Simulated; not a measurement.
# Run report: WSeS, single-point calculation (part 3 of 3)

Continued. System: WSeS (P-3m1, 6 atoms in the cell). Method: DFT PBEsol+U, scalar-relativistic, plane waves, PAW, Ueff = 6 eV on W atom 5 d; Ueff = 6 eV on W atom 6 d, spin-polarised; cutoff 420 eV, 7×7×2 k-mesh, Gaussian smearing of 0.05 eV, collinear spins. The structure derives from a Materials Project entry. It belongs to a series of runs on one base structure; here: ferromagnetic start, free, natural orbitals of the symmetric run filled by rank.

Geometry of the input (Å; fractional positions):
```
3.2481  0.0000  0.0000
-1.6241  2.8129  0.0000
0.0000  0.0000  13.4588
S  0.6667  0.3333  0.3702
S  0.3333  0.6667  0.6298
Se 0.3333  0.6667  0.8693
Se 0.6667  0.3333  0.1307
W  0.3333  0.6667  0.2568
W  0.6667  0.3333  0.7432
```

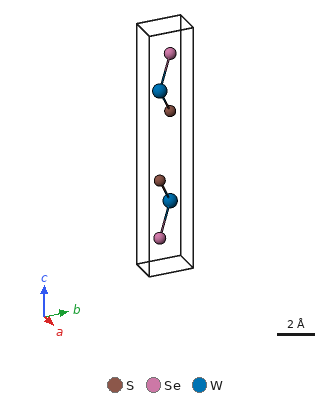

Figure 1. The structure as given in the input (ball-and-stick view of the cell of the calculation, seen slightly off an axis).

### Output, continued
```
  k-point 2 ↑: bands = ["-63.4397", "-63.4396", "-37.0006", "-37.0006", "-36.9996", "-36.9996", "-36.9654", "-36.9654", "-36.9652", "-36.9651", "-36.9503", "-36.9502", "-27.6649", "-27.6648", "-27.6397", "-27.6397", "-27.6247", "-27.6247", "-4.0282", "-3.9186", "-2.6477", "-2.4832", "4.1554", "4.7144", "6.9057", "6.9572", "7.3859", "7.9697", "7.9832", "8.1653", "8.9353", "8.9625", "8.9936", "9.5315", "9.7021", "10.1916", "12.6899", "13.0975", "13.2759", "13.3383", "13.3845", "13.5542", "14.0895", "14.1495", "16.5059", "17.0717"]
  k-point 31 ↓: bands = ["-63.4302", "-63.4302", "-37.0002", "-37.0002", "-36.9966", "-36.9966", "-36.9667", "-36.9667", "-36.9658", "-36.9657", "-36.9485", "-36.9484", "-27.8286", "-27.8286", "-27.6904", "-27.6904", "-27.6032", "-27.6031", "-2.6080", "-2.5556", "-1.9463", "-1.9212", "4.8139", "4.8320", "5.7927", "5.9173", "6.1341", "6.2301", "7.2217", "7.2616", "7.9796", "8.0295", "8.7572", "8.8382", "9.6071", "9.6691", "12.3465", "12.5952", "13.0844", "13.0958", "14.0157", "14.1239", "15.1328", "15.3581", "16.9217", "17.2192"]
Occupation matrices written to [file]
--- Löwdin populations: 6 sites ---
  site symbol       q [e]    m [muB]
     0      S      6.1171     0.0000
     1      S      6.1171     0.0000
     2     Se     16.0873     0.0000
     3     Se     16.0873     0.0000
     4      W     13.5758    -0.0000
     5      W     13.5758    -0.0000
  spilling = 0.006106 (of n_electrons = 72.000000)
--- Occupation matrices: 2 shells (run DFT+U table (all-electron-ortho-atomic); ε = 1.77e-3) ---
  W4 d_5D: site group C3v (3m)
  W4 d_5D up     Tr n = 2.4912  λ = 0.440 0.440 0.500 0.500 0.611  [2× xz 0.50 E(1.00) | 2× xy 0.50 E(1.00) | z2 1.00 A1(1.00)]
  W4 d_5D dn     Tr n = 2.4912  λ = 0.440 0.440 0.500 0.500 0.611  [2× yz 0.50 E(1.00) | 2× x2-y2 0.50 E(1.00) | z2 1.00 A1(1.00)]
  specified occupation → W4 d_5D up: matrix, ‖Δ‖_F = 0.9661, Tr Δ = -0.4912, displaced = 1.0746, d_λ = 0.9661; orbital distance = 0.7071
  specified occupation → W4 d_5D dn: matrix, ‖Δ‖_F = 1.0785, Tr Δ = -2.3912, displaced = 1.1956, d_λ = 1.0785; orbital distance = 0.0000
  W5 d_5D: site group C3v (3m)
  W5 d_5D up     Tr n = 2.4912  λ = 0.440 0.440 0.500 0.500 0.611  [2× xz 0.50 E(1.00) | 2× xy 0.50 E(1.00) | z2 1.00 A1(1.00)]
  W5 d_5D dn     Tr n = 2.4912  λ = 0.440 0.440 0.500 0.500 0.611  [2× yz 0.50 E(1.00) | 2× x2-y2 0.50 E(1.00) | z2 1.00 A1(1.00)]
  specified occupation → W5 d_5D up: matrix, ‖Δ‖_F = 0.9661, Tr Δ = -0.4912, displaced = 1.0746, d_λ = 0.9661; orbital distance = 0.7071
  specified occupation → W5 d_5D dn: matrix, ‖Δ‖_F = 1.0785, Tr Δ = -2.3912, displaced = 1.1956, d_λ = 1.0785; orbital distance = 0.0000
  Tr n, λ and their labels are of the run-group-symmetrised matrices; stabiliser: 24 of 24 elements of G0×{1,Θ} (closed), max defect 6.4e-5 at τ = 3.8e-4
```

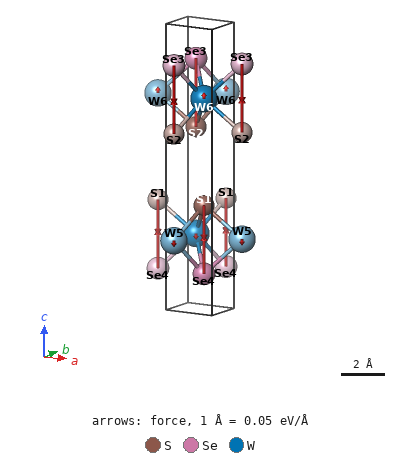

Figure 2. Forces on the atoms as red arrows (ball-and-stick view of the cell of the calculation, seen slightly off an axis; neighbours outside the cell are drawn fainter; atoms are numbered from 1 in the order of the input). The largest act on Se3, Se4 (0.09 eV/Å); S1, S2 (0.08 eV/Å). The geometry is not a stationary point of this energy.

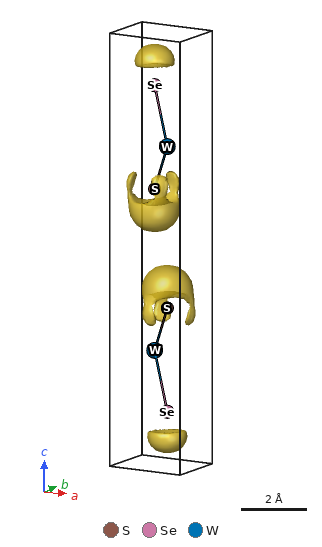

Figure 3. Isosurface of the electron localisation function at 0.85 (yellow), seen slightly off an axis. Only the valence region is drawn (cores and ρ < 0.01 e/Å³ removed). Sticks mark near contacts. The outline is the cell set on symmetry axes. Profiles from the grid: W–S (2.42 Å): the ELF is about 0.50 at the midpoint. W–Se (2.53 Å): the ELF is about 0.50 at the midpoint. In a PAW calculation such maps are meaningful between the atoms, not at the nuclei.

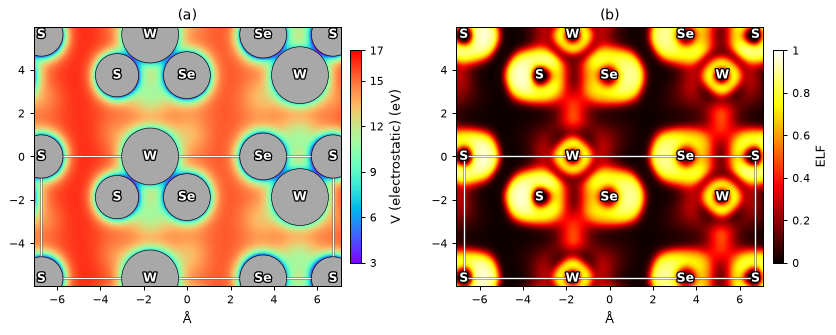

Figure 4. (a) electrostatic potential (local pseudopotential plus Hartree) felt by an electron; (b) electron localisation function on the (110) plane of the conventional cell. Grey discs, where drawn, cover atomic cores. Atoms in the plane: S, Se and W. W–S (2.42 Å): the ELF is about 0.50 at the midpoint. W–Se (2.53 Å): the ELF is about 0.50 at the midpoint. The strong features right at W lie inside the PAW spheres (semicore, d or f shells) and say nothing about bonding. Outside the cores the potential energy rises away from the atoms and is highest about 2.0 Å from the nearest atoms; outside the discs it spans about 13 eV, and its zero is arbitrary.

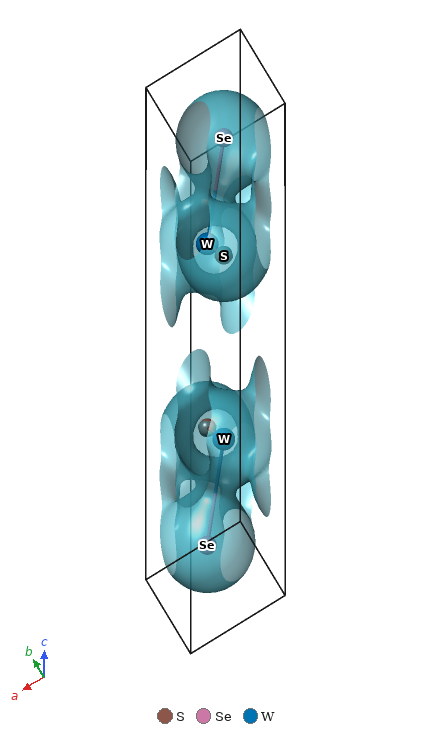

Figure 5. Isosurface of the valence pseudo-density at 0.4 e/Å³ (cyan), seen at an oblique angle. Sticks mark near contacts. The outline is the cell set on symmetry axes. At this value the density is joined into sheets; it holds about 80 % of the electrons treated as valence (semicore included). On the grid the lowest density along these lines, outside the cores, is 0.61 e/Å³ (W–S, 2.42 Å) and 0.55 e/Å³ (W–Se, 2.53 Å).

The run behind this (6 atoms in its input) took 20 s (wall time) on 4 threads of Arm Neoverse V1, with a peak memory of 0.74 GiB. Launch command: `dft run input.yaml --threads 4 --pin off --max-ram 6144MiB --backend cpu --events-out ev --progress --plain --runs-dir out`. The host was shared, so the time is rough. The program was a development build.
